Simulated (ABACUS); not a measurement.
## Band-structure run, with input and output: SnS (part 2 of 3)

The same run, continued: SnS (Pnma, 8 atoms in the cell); Kohn-Sham DFT of a periodic cell, LDA, PseudoDojo NC SR 0.4.1 LDA stringent, no spin polarisation (ABACUS 3.10.1); cutoff 1401.39 eV, 2×6×5 k-mesh, fermi-dirac of 0.05 eV. The structure derives from an entry of the Crystallography Open Database.

Geometry of the input (Å; fractional positions):
```
11.2000  0.0000  0.0000
0.0000  3.9870  0.0000
0.0000  0.0000  4.3340
Sn 0.8806  0.7500  0.8802
Sn 0.1194  0.2500  0.1198
Sn 0.6194  0.2500  0.3802
Sn 0.3806  0.7500  0.6198
S  0.1492  0.7500  0.5207
S  0.8508  0.2500  0.4793
S  0.3508  0.2500  0.0207
S  0.6492  0.7500  0.9793
```

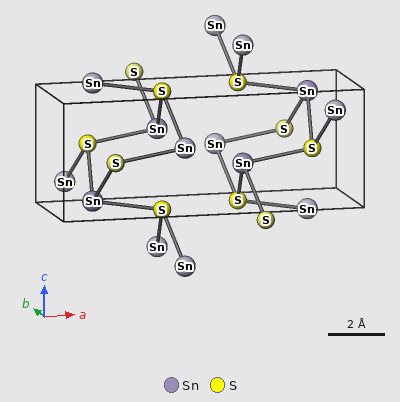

Figure 1. The structure as given in the input (ball-and-stick view of the cell of the calculation, seen slightly off an axis; neighbours outside the cell are drawn fainter). An atom can appear more than once, as a periodic image.

What the program printed, continued
```
 SETUP K-POINTS
                                    nspin = 1
                   Input type of k points = Monkhorst-Pack(Gamma)
                                   nkstot = 60
                       right hand lattice = 1
(for reciprocal lattice: )
                             BRAVAIS TYPE = 8
                     BRAVAIS LATTICE NAME = 08. Orthorhombic P(simple)
                                    ibrav = 8
                       right hand lattice = 1
(for k-lattice: )
                             BRAVAIS TYPE = 8
                     BRAVAIS LATTICE NAME = 08. Orthorhombic P(simple)
                                    ibrav = 8
                       right hand lattice = 1
                        ROTATION MATRICES = 8
                               nkstot_ibz = 24
K-POINTS REDUCTION ACCORDING TO SYMMETRY
     IBZ    DIRECT_X    DIRECT_Y    DIRECT_Z  WEIGHT  ibz2bz
       1  0.00000000  0.00000000  0.00000000  0.0167       0
       2  0.50000000  0.00000000  0.00000000  0.0167       1
       3  0.00000000  0.16666667  0.00000000  0.0333       2
       4  0.50000000  0.16666667  0.00000000  0.0333       3
       5  0.00000000  0.33333333  0.00000000  0.0333       4
       6  0.50000000  0.33333333  0.00000000  0.0333       5
       7  0.00000000  0.50000000  0.00000000  0.0167       6
       8  0.50000000  0.50000000  0.00000000  0.0167       7
       9  0.00000000  0.00000000  0.20000000  0.0333      12
      10  0.50000000  0.00000000  0.20000000  0.0333      13
      11  0.00000000  0.16666667  0.20000000  0.0667      14
      12  0.50000000  0.16666667  0.20000000  0.0667      15
      13  0.00000000  0.33333333  0.20000000  0.0667      16
      14  0.50000000  0.33333333  0.20000000  0.0667      17
      15  0.00000000  0.50000000  0.20000000  0.0333      18
      16  0.50000000  0.50000000  0.20000000  0.0333      19
      17  0.00000000  0.00000000  0.40000000  0.0333      24
      18  0.50000000  0.00000000  0.40000000  0.0333      25
      19  0.00000000  0.16666667  0.40000000  0.0667      26
      20  0.50000000  0.16666667  0.40000000  0.0667      27
      21  0.00000000  0.33333333  0.40000000  0.0667      28
      22  0.50000000  0.33333333  0.40000000  0.0667      29
      23  0.00000000  0.50000000  0.40000000  0.0333      30
      24  0.50000000  0.50000000  0.40000000  0.0333      31

                               nkstot now = 24
[... K-POINTS DIRECT COORDINATES: 24 rows ...]

           k-point number in this process = 24
       minimum distributed K point number = 24
[... stars of the k points ...]

[... K-POINTS CARTESIAN COORDINATES: 24 rows ...]

[... K-POINTS DIRECT COORDINATES: 24 rows ...]

 SETUP PLANE WAVES FOR WAVE FUNCTIONS
     energy cutoff for wavefunc (unit:Ry) = 103
              fft grid for wave functions = [ 144, 50, 54 ]
                    number of plane waves = 26943
                         number of sticks = 1449

 PARALLEL PW FOR WAVE FUNCTIONS
     PROC   COLUMNS(POT)             PW
        1            362           6736
        2            362           6736
        3            362           6736
        4            363           6735
 --------------- sum -------------------
        4           1449          26943

 SETUP NONLOCAL PSEUDOPOTENTIALS IN PLANE WAVE BASIS
 Sn non-local projectors:
 projector 1 L=0
 projector 2 L=0
 projector 3 L=1
 projector 4 L=1
 projector 5 L=2
 projector 6 L=2
 S non-local projectors:
 projector 1 L=0
 projector 2 L=0
 projector 3 L=1
 projector 4 L=1
 projector 5 L=2
 projector 6 L=2
      TOTAL NUMBER OF NONLOCAL PROJECTORS = 144

 Init Non-Local PseudoPotential table :
 Init Non-Local-Pseudopotential done.

                                     npwx = 5774

 Make real space PAO into reciprocal space.
       max mesh points in Pseudopotential = 701
     dq(describe PAO in reciprocal space) = 0.01
                                    max q = 1222

 number of pseudo atomic orbitals for Sn is 5
WARNING: norm of atomic wavefunction # 4 of atomic type Sn is 0.999805, renormalized
WARNING: norm of atomic wavefunction # 5 of atomic type Sn is 0.993008, renormalized

 number of pseudo atomic orbitals for S is 2
WARNING: norm of atomic wavefunction # 1 of atomic type S is 0.999996, renormalized
WARNING: norm of atomic wavefunction # 2 of atomic type S is 0.999712, renormalized

 -------------------------------------------
 SELF-CONSISTENT
 -------------------------------------------
                                 init_chg = atomic

 PW ALGORITHM --------------- ION=   1  ELEC=   1--------------------------------

 Notice: Threshold on eigenvalues was too large.
 hsover_error=1.12 > DRHO=0.357825
 Origin diag ethr = 0.01
 New diag ethr = 0.000319486

 Density error is 0.359196830632
                          Error Threshold = 0.00031948646098
----------------------------------------------------------
     Energy           Rydberg                 eV
----------------------------------------------------------
 E_KohnSham     -1860.5016267356     -25313.4232618732
 E_Harris       -1871.9744910687     -25469.5195891845
 E_Fermi        0.6914153605         9.4071885879
----------------------------------------------------------

 PW ALGORITHM --------------- ION=   1  ELEC=   2--------------------------------

 Density error is 0.108815670608
                          Error Threshold = 0.000320711455922
----------------------------------------------------------
     Energy           Rydberg                 eV
----------------------------------------------------------
 E_KohnSham     -1860.5966741839     -25314.7164487509
 E_Harris       -1855.2873969175     -25242.4800256662
 E_Fermi        0.7084878414         9.6394716063
----------------------------------------------------------

 PW ALGORITHM --------------- ION=   1  ELEC=   3--------------------------------

 Density error is 0.00251037658355
                          Error Threshold = 9.71568487569e-05
----------------------------------------------------------
     Energy           Rydberg                 eV
----------------------------------------------------------
 E_KohnSham     -1860.6199335580     -25315.0329087700
 E_Harris       -1860.9890228186     -25320.0546257855
 E_Fermi        0.7004470387         9.5300708740
----------------------------------------------------------

 PW ALGORITHM --------------- ION=   1  ELEC=   4--------------------------------

 Density error is 0.000117988857481
                          Error Threshold = 2.24140766389e-06
----------------------------------------------------------
     Energy           Rydberg                 eV
----------------------------------------------------------
 E_KohnSham     -1860.6203505926     -25315.0385828165
 E_Harris       -1860.7379138961     -25316.6381136209
 E_Fermi        0.7011194792         9.5392198961
----------------------------------------------------------

 PW ALGORITHM --------------- ION=   1  ELEC=   5--------------------------------

 Density error is 5.14155577342e-06
                          Error Threshold = 1.05347194179e-07
----------------------------------------------------------
     Energy           Rydberg                 eV
----------------------------------------------------------
 E_KohnSham     -1860.6203754001     -25315.0389203400
 E_Harris       -1860.6195570234     -25315.0277857543
 E_Fermi        0.7009765106         9.5372747086
----------------------------------------------------------

 PW ALGORITHM --------------- ION=   1  ELEC=   6--------------------------------

 Density error is 7.8107164259e-07
                          Error Threshold = 4.5906747977e-09
----------------------------------------------------------
     Energy           Rydberg                 eV
----------------------------------------------------------
 E_KohnSham     -1860.6203765164     -25315.0389355288
 E_Harris       -1860.6036263001     -25314.8110371442
 E_Fermi        0.7010068967         9.5376881329
----------------------------------------------------------

 PW ALGORITHM --------------- ION=   1  ELEC=   7--------------------------------

 Density error is 3.83285121774e-08
                          Error Threshold = 6.9738539517e-10
----------------------------------------------------------
     Energy           Rydberg                 eV
----------------------------------------------------------
 E_KohnSham     -1860.6203766963     -25315.0389379759
 E_Harris       -1860.6218506284     -25315.0589918512
 E_Fermi        0.7010294938         9.5379955822
----------------------------------------------------------

 PW ALGORITHM --------------- ION=   1  ELEC=   8--------------------------------

 Density error is 8.24962733122e-10
                          Error Threshold = 3.42218858727e-11
----------------------------------------------------------
     Energy           Rydberg                 eV
----------------------------------------------------------
 E_KohnSham     -1860.6203767028     -25315.0389380639
 E_KS(sigma->0) -1860.6203758333     -25315.0389262346
 E_Harris       -1860.6202445580     -25315.0371401426
 E_band         -227.1524587418      -3090.5677535988
 E_one_elec     -1299.8055500290     -17684.7617724185
 E_Hartree      647.6351559116       8811.5283455156
 E_xc           -239.4662882127      -3258.1059986034
 E_Ewald        -968.9836926337      -13183.6994888992
 E_entropy(-TS) -0.0000017389        -0.0000236585
 E_descf        0.0000000000         0.0000000000
 E_exx          0.0000000000         0.0000000000
 E_Fermi        0.7010359607         9.5380835678
----------------------------------------------------------

 charge density convergence is achieved
 final etot is -25315.038938 eV
 EFERMI = 9.5380835678 eV
The vacuum level is 11.917772877 eV

 STATE ENERGY(eV) AND OCCUPATIONS    NSPIN == 1
 1/24 kpoint (Cartesian) = 0.0000 0.0000 0.0000 (5742 pws)
       1       -119.569      0.0333333
       2       -119.569      0.0333333
       3       -119.569      0.0333333
       4       -119.569      0.0333333
       5       -75.4956      0.0333333
       6       -75.4956      0.0333333
       7       -75.4956      0.0333333
       8       -75.4956      0.0333333
       9       -75.4894      0.0333333
      10       -75.4894      0.0333333
      11       -75.4892      0.0333333
      12       -75.4892      0.0333333
      13       -75.4500      0.0333333
      14       -75.4500      0.0333333
      15       -75.4495      0.0333333
      16       -75.4495      0.0333333
      17       -11.9283      0.0333333
      18       -11.9054      0.0333333
      19       -11.9036      0.0333333
      20       -11.8915      0.0333333
      21       -11.8900      0.0333333
      22       -11.8853      0.0333333
      23       -11.8843      0.0333333
      24       -11.8843      0.0333333
      25       -11.8815      0.0333333
      26       -11.8777      0.0333333
      27       -11.8776      0.0333333
      28       -11.8672      0.0333333
      29       -11.8629      0.0333333
      30       -11.8620      0.0333333
      31       -11.8368      0.0333333
      32       -11.8368      0.0333333
      33       -11.8240      0.0333333
      34       -11.8228      0.0333333
      35       -11.8196      0.0333333
      36       -11.8067      0.0333333
      37       -4.57033      0.0333333
      38       -4.23775      0.0333333
      39       -3.28089      0.0333333
      40       -2.76387      0.0333333
      41        1.91117      0.0333333
      42        2.96650      0.0333333
      43        3.62227      0.0333333
      44        4.49489      0.0333333
      45        4.49797      0.0333333
      46        5.61573      0.0333333
      47        5.72118      0.0333333
      48        5.78394      0.0333333
      49        6.06557      0.0333333
      50        6.12363      0.0333333
      51        6.84749      0.0333333
      52        7.14361      0.0333333
      53        7.37328      0.0333333
      54        8.02151      0.0333333
      55        8.45758      0.0333333
      56        8.69922      0.0333333
      57        10.0686    8.21398e-07
      58        12.0799    2.78406e-24
      59        12.1129    1.44124e-24
      60        12.1760    4.07441e-25
      61        12.5044    5.72565e-28
      62        12.8884    2.64604e-31
      63        13.2854    9.42881e-35
      64        14.1046    7.22279e-42
      65        14.1615    2.31348e-42
      66        14.4284    1.11268e-44
      67        14.7764    1.05556e-47
      68        15.4040    3.73575e-53
      69        15.5311    2.93782e-54
      70        15.6994    1.01525e-55
      71        16.0356    1.21958e-58
      72        16.4186    5.75026e-62
      73        16.4517    2.96160e-62
      74        17.4628    4.89549e-71

 2/24 kpoint (Cartesian) = 0.044643 0.0000 0.0000 (5754 pws)
       1       -119.569      0.0333333
       2       -119.569      0.0333333
       3       -119.569      0.0333333
       4       -119.569      0.0333333
       5       -75.4956      0.0333333
       6       -75.4956      0.0333333
       7       -75.4956      0.0333333
       8       -75.4956      0.0333333
       9       -75.4894      0.0333333
      10       -75.4894      0.0333333
      11       -75.4892      0.0333333
      12       -75.4892      0.0333333
      13       -75.4500      0.0333333
      14       -75.4500      0.0333333
      15       -75.4495      0.0333333
      16       -75.4495      0.0333333
      17       -11.9203      0.0333333
      18       -11.9203      0.0333333
      19       -11.8952      0.0333333
      20       -11.8952      0.0333333
      21       -11.8889      0.0333333
      22       -11.8889      0.0333333
      23       -11.8804      0.0333333
      24       -11.8804      0.0333333
      25       -11.8795      0.0333333
      26       -11.8795      0.0333333
      27       -11.8744      0.0333333
      28       -11.8744      0.0333333
      29       -11.8634      0.0333333
      30       -11.8634      0.0333333
      31       -11.8356      0.0333333
      32       -11.8356      0.0333333
      33       -11.8241      0.0333333
      34       -11.8241      0.0333333
      35       -11.8124      0.0333333
      36       -11.8124      0.0333333
      37       -4.43285      0.0333333
      38       -4.43285      0.0333333
      39       -2.99448      0.0333333
      40       -2.99448      0.0333333
      41        2.22860      0.0333333
      42        2.22860      0.0333333
      43        4.39929      0.0333333
      44        4.39929      0.0333333
      45        4.89619      0.0333333
      46        4.89619      0.0333333
      47        5.88070      0.0333333
      48        5.88070      0.0333333
```

Time and hardware: the LDA band structure behind this (8 atoms in its input) took 9.8 min of wall time on 4 MPI ranks of AMD EPYC 7R43 (Zen 3). The host was shared, so the time is rough.
